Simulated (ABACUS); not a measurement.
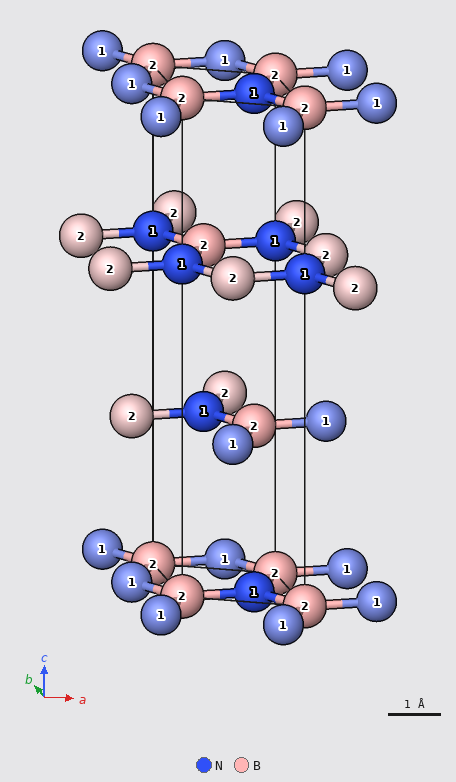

Figure 1. The input geometry (ball-and-stick view of the cell 3 times as large as that of the calculation, set on its symmetry axes, seen slightly off an axis; neighbours outside the cell are drawn fainter; atoms are numbered from 1 in the order of the input).

## Geometry relaxation, with input and output: BN (part 1 of 2)

The run: geometry relaxation of BN (2 atoms in the cell). Method and program: Kohn-Sham DFT of a periodic cell, BP86, PseudoDojo NC SR 0.5 PBE standard (ABACUS 3.10.1).

The structure derives from a Materials Project entry. The run did not end well.

Output
```
ABACUS v3.10.1

               Atomic-orbital Based Ab-initio Computation at UStc

 ------------------------------------------------------------------------------------

 READING GENERAL INFORMATION
                           global_out_dir = OUT.BN/
                           global_in_card = INPUT
                               pseudo_dir = ./
                              orbital_dir =
                                    DSIZE = 4
                                    GSIZE = 1

 READING UNITCELL INFORMATION
                                    ntype = 2
                  lattice constant (Bohr) = 1.88973
              lattice constant (Angstrom) = 1

 READING ATOM TYPE 1
                               atom label = N
                      L=0, number of zeta = 1
                      L=1, number of zeta = 1
                      L=2, number of zeta = 1
             number of atom for this type = 1

 READING ATOM TYPE 2
                               atom label = B
                      L=0, number of zeta = 1
                      L=1, number of zeta = 1
                      L=2, number of zeta = 1
             number of atom for this type = 1

                        TOTAL ATOM NUMBER = 2
DIRECT COORDINATES
    atom                   x                   y                   z     mag                  vx                  vy                  vz
taud_N1            0.6670898034        0.6670898034        0.6670898034  0.0000        0.0000000000        0.0000000000        0.0000000000
taud_B1            0.0004771966        0.0004771966        0.0004771966  0.0000        0.0000000000        0.0000000000        0.0000000000

                          Volume (Bohr^3) = 246.002
                             Volume (A^3) = 36.4537

 Lattice vectors: (Cartesian coordinate: in unit of a_0)
             +1.25701           +0.725735               +6.66
             -1.25701           +0.725735               +6.66
                   -0            -1.45147               +6.66
 Reciprocal vectors: (Cartesian coordinate: in unit of 2 pi/a_0)
            +0.397769           +0.229652          +0.0500501
            -0.397769           +0.229652          +0.0500501
                   +0           -0.459304          +0.0500501
 The esolver type has been set to : ksdft_pw

                PAO radial cut off (Bohr) = 10

 Read in pseudopotential file is N.upf
                     pseudopotential type = NC
          exchange-correlation functional = PBE
                 nonlocal core correction = 1
                        valence electrons = 5
                                     lmax = 1
                           number of zeta = 2
                     number of projectors = 4
                           L of projector = 0
                           L of projector = 0
                           L of projector = 1
                           L of projector = 1
 XC functional updated to : GGA_X_B88+GGA_C_P86
          exchange-correlation functional = GGA_X_B88+GGA_C_P86
                PAO radial cut off (Bohr) = 10

 Read in pseudopotential file is B.upf
                     pseudopotential type = NC
          exchange-correlation functional = PBE
                 nonlocal core correction = 1
                        valence electrons = 3
                                     lmax = 1
                           number of zeta = 2
                     number of projectors = 4
                           L of projector = 0
                           L of projector = 0
                           L of projector = 1
                           L of projector = 1
 XC functional updated to : GGA_X_B88+GGA_C_P86
          exchange-correlation functional = GGA_X_B88+GGA_C_P86
     initial pseudo atomic orbital number = 8

 SETUP THE ELECTRONS NUMBER
             electron number of element N = 5
       total electron number of element N = 5
             electron number of element B = 3
       total electron number of element B = 3
            AUTOSET number of electrons:  = 8
                           occupied bands = 4
                                   NBANDS = 8
                                   NLOCAL = 18

 SETUP THE PLANE WAVE BASIS
 energy cutoff for charge/potential (unit:Ry) = 336
            fft grid for charge/potential = [ 75, 75, 75 ]
                        fft grid division = [ 1, 1, 1 ]
        big fft grid for charge/potential = [ 75, 75, 75 ]
                                     nbxx = 421875
                                     nrxx = 421875

 SETUP PLANE WAVES FOR CHARGE/POTENTIAL
                    number of plane waves = 25489
                         number of sticks = 1601

 PARALLEL PW FOR CHARGE/POTENTIAL
     PROC   COLUMNS(POT)             PW
        1           1601          25489
 --------------- sum -------------------
        1           1601          25489
                            number of |g| = 2063
                                  max |g| = 30.3833
                                  min |g| = 0

----------- Double Check Mixing Parameters Begin ------------
mixing_type: broyden
mixing_beta: 0.7
mixing_gg0: 1
mixing_gg0_min: 0.1
mixing_ndim: 8
----------- Double Check Mixing Parameters End ------------

 LATTICE VECTORS: (CARTESIAN COORDINATE: IN UNIT OF A0)
             +1.25701           +0.725735               +6.66
             -1.25701           +0.725735               +6.66
                   -0            -1.45147               +6.66
                       right hand lattice = 1
                                   NORM_A = 6.81633
                                   NORM_B = 6.81633
                                   NORM_C = 6.81633
                           ALPHA (DEGREE) = 21.2537
                           BETA  (DEGREE) = 21.2537
                           GAMMA (DEGREE) = 21.2537

 The lattice vectors have been changed (STRU_SIMPLE.cif)

(for optimal symmetric configuration:)
                             BRAVAIS TYPE = 7
                     BRAVAIS LATTICE NAME = 07. Rhombohedral (Trigonal) cell
                                    ibrav = 7
                                    IBRAV = 7
                                  BRAVAIS = TRIGONAL (RHOMBOEDRIC) CELL
                       LATTICE CONSTANT A = 6.81633
                               COS(ALPHA) = 0.931985
Original cell was already a primitive cell.
                        ROTATION MATRICES = 12
              PURE POINT GROUP OPERATIONS = 6
                   SPACE GROUP OPERATIONS = 6
                                       C2 = 0
                                       C3 = 2
                                       C4 = 0
                                       C6 = 0
                                       S1 = 3
                                       S3 = 0
                                       S4 = 0
                                       S6 = 0
                              POINT GROUP = C_3v
                                       C2 = 0
                                       C3 = 2
                                       C4 = 0
                                       C6 = 0
                                       S1 = 3
                                       S3 = 0
                                       S4 = 0
                                       S6 = 0
               POINT GROUP IN SPACE GROUP = C_3v

 SETUP K-POINTS
                                    nspin = 1
                   Input type of k points = Monkhorst-Pack(Gamma)
                                   nkstot = 1000
                       right hand lattice = 1
(for reciprocal lattice: )
                             BRAVAIS TYPE = 7
                     BRAVAIS LATTICE NAME = 07. Rhombohedral (Trigonal) cell
                                    ibrav = 7
                       right hand lattice = 1
(for k-lattice: )
                             BRAVAIS TYPE = 7
                     BRAVAIS LATTICE NAME = 07. Rhombohedral (Trigonal) cell
                                    ibrav = 7
                       right hand lattice = 1
                        ROTATION MATRICES = 12
                               nkstot_ibz = 116
K-POINTS REDUCTION ACCORDING TO SYMMETRY
     IBZ    DIRECT_X    DIRECT_Y    DIRECT_Z  WEIGHT  ibz2bz
       1  0.00000000  0.00000000  0.00000000  0.0010       0
       2  0.10000000  0.00000000  0.00000000  0.0060       1
       3  0.20000000  0.00000000  0.00000000  0.0060       2
       4  0.30000000  0.00000000  0.00000000  0.0060       3
       5  0.40000000  0.00000000  0.00000000  0.0060       4
       6  0.50000000  0.00000000  0.00000000  0.0030       5
       7  0.10000000  0.10000000  0.00000000  0.0060      11
       8  0.20000000  0.10000000  0.00000000  0.0120      12
       9  0.30000000  0.10000000  0.00000000  0.0120      13
      10  0.40000000  0.10000000  0.00000000  0.0120      14
      11  0.50000000  0.10000000  0.00000000  0.0120      15
      12 -0.10000000  0.40000000  0.00000000  0.0120      16
      13 -0.10000000  0.30000000  0.00000000  0.0120      17
      14 -0.10000000  0.20000000  0.00000000  0.0120      18
      15 -0.10000000  0.10000000  0.00000000  0.0060      19
      16  0.20000000  0.20000000  0.00000000  0.0060      22
      17  0.30000000  0.20000000  0.00000000  0.0120      23
      18  0.40000000  0.20000000  0.00000000  0.0120      24
      19  0.50000000  0.20000000  0.00000000  0.0120      25
      20 -0.20000000  0.40000000  0.00000000  0.0120      26
      21 -0.20000000  0.30000000  0.00000000  0.0120      27
      22 -0.20000000  0.20000000  0.00000000  0.0060      28
      23  0.30000000  0.30000000  0.00000000  0.0060      33
      24  0.40000000  0.30000000  0.00000000  0.0120      34
      25  0.50000000  0.30000000  0.00000000  0.0120      35
      26 -0.30000000  0.40000000  0.00000000  0.0120      36
      27 -0.30000000  0.30000000  0.00000000  0.0060      37
      28  0.40000000  0.40000000  0.00000000  0.0060      44
      29  0.50000000  0.40000000  0.00000000  0.0120      45
      30 -0.40000000  0.40000000  0.00000000  0.0060      46
[... 86 further k points ...]

                               nkstot now = 116
[... K-POINTS DIRECT COORDINATES: 116 rows ...]

           k-point number in this process = 29
       minimum distributed K point number = 29
[... stars of the k points ...]

[... K-POINTS CARTESIAN COORDINATES: 29 rows ...]

[... K-POINTS DIRECT COORDINATES: 29 rows ...]

 SETUP PLANE WAVES FOR WAVE FUNCTIONS
     energy cutoff for wavefunc (unit:Ry) = 84
              fft grid for wave functions = [ 75, 75, 75 ]
                    number of plane waves = 4295
                         number of sticks = 487

 PARALLEL PW FOR WAVE FUNCTIONS
     PROC   COLUMNS(POT)             PW
        1            487           4295
 --------------- sum -------------------
        1            487           4295

 SETUP NONLOCAL PSEUDOPOTENTIALS IN PLANE WAVE BASIS
 N non-local projectors:
 projector 1 L=0
 projector 2 L=0
 projector 3 L=1
 projector 4 L=1
 B non-local projectors:
 projector 1 L=0
 projector 2 L=0
 projector 3 L=1
 projector 4 L=1
      TOTAL NUMBER OF NONLOCAL PROJECTORS = 16

 Init Non-Local PseudoPotential table :
 Init Non-Local-Pseudopotential done.

                                     npwx = 3216

 Make real space PAO into reciprocal space.
       max mesh points in Pseudopotential = 1001
     dq(describe PAO in reciprocal space) = 0.01
                                    max q = 1104

 number of pseudo atomic orbitals for N is 2
WARNING: norm of atomic wavefunction # 2 of atomic type N is 0.999999, renormalized

 number of pseudo atomic orbitals for B is 2
WARNING: norm of atomic wavefunction # 2 of atomic type B is 0.999877, renormalized

 -------------------------------------------
 SELF-CONSISTENT
 -------------------------------------------

                                 init_chg = atomic

 PW ALGORITHM --------------- ION=   1  ELEC=   1--------------------------------

 Density error is 0.402213272964
                          Error Threshold = 0.01
----------------------------------------------------------
     Energy           Rydberg                 eV
----------------------------------------------------------
 E_KohnSham     -26.7885955865       -364.4775413943
 E_Harris       -23.2189518327       -315.9100465119
 E_Fermi        0.0075356217         0.1025273925
----------------------------------------------------------

 PW ALGORITHM --------------- ION=   1  ELEC=   2--------------------------------

 Density error is 0.115528019124
                          Error Threshold = 0.00502766591205
----------------------------------------------------------
     Energy           Rydberg                 eV
----------------------------------------------------------
 E_KohnSham     -26.8726032578       -365.6205243996
 E_Harris       -27.2204289911       -370.3529362839
 E_Fermi        0.0772666585         1.0512668209
----------------------------------------------------------

 PW ALGORITHM --------------- ION=   1  ELEC=   3--------------------------------

 Density error is 0.00676707350522
                          Error Threshold = 0.00144410023905
----------------------------------------------------------
     Energy           Rydberg                 eV
----------------------------------------------------------
 E_KohnSham     -26.8928837572       -365.8964547494
 E_Harris       -26.2125865929       -356.6405369814
 E_Fermi        0.1468867986         1.9984974213
----------------------------------------------------------

 PW ALGORITHM --------------- ION=   1  ELEC=   4--------------------------------

 Density error is 0.000842859325454
                          Error Threshold = 8.45884188153e-05
----------------------------------------------------------
     Energy           Rydberg                 eV
----------------------------------------------------------
 E_KohnSham     -26.8942377660       -365.9148769845
 E_Harris       -26.6812360579       -363.0168400700
 E_Fermi        0.1142993655         1.5551226484
----------------------------------------------------------

 PW ALGORITHM --------------- ION=   1  ELEC=   5--------------------------------

 Density error is 0.000211885302712
                          Error Threshold = 1.05357415682e-05
----------------------------------------------------------
     Energy           Rydberg                 eV
----------------------------------------------------------
 E_KohnSham     -26.8945204952       -365.9187237121
 E_Harris       -26.7888405276       -364.4808739892
 E_Fermi        0.1250525243         1.7014268797
----------------------------------------------------------

 PW ALGORITHM --------------- ION=   1  ELEC=   6--------------------------------

 Density error is 9.59371206878e-06
                          Error Threshold = 2.64856628391e-06
----------------------------------------------------------
     Energy           Rydberg                 eV
----------------------------------------------------------
 E_KohnSham     -26.8946200972       -365.9200788675
 E_Harris       -26.8862283701       -365.8059035627
 E_Fermi        0.1361007329         1.8517454693
----------------------------------------------------------

 PW ALGORITHM --------------- ION=   1  ELEC=   7--------------------------------

 Density error is 1.47960290649e-06
                          Error Threshold = 1.1992140086e-07
----------------------------------------------------------
     Energy           Rydberg                 eV
----------------------------------------------------------
 E_KohnSham     -26.8946244095       -365.9201375398
 E_Harris       -26.8902760491       -365.8609750611
 E_Fermi        0.1377590426         1.8743079305
----------------------------------------------------------
```

Time and hardware: the BP86 cell relaxation behind this (2 atoms in its input) was stopped at its time limit on 4 MPI ranks of Intel Xeon Platinum 8488C (Sapphire Rapids).
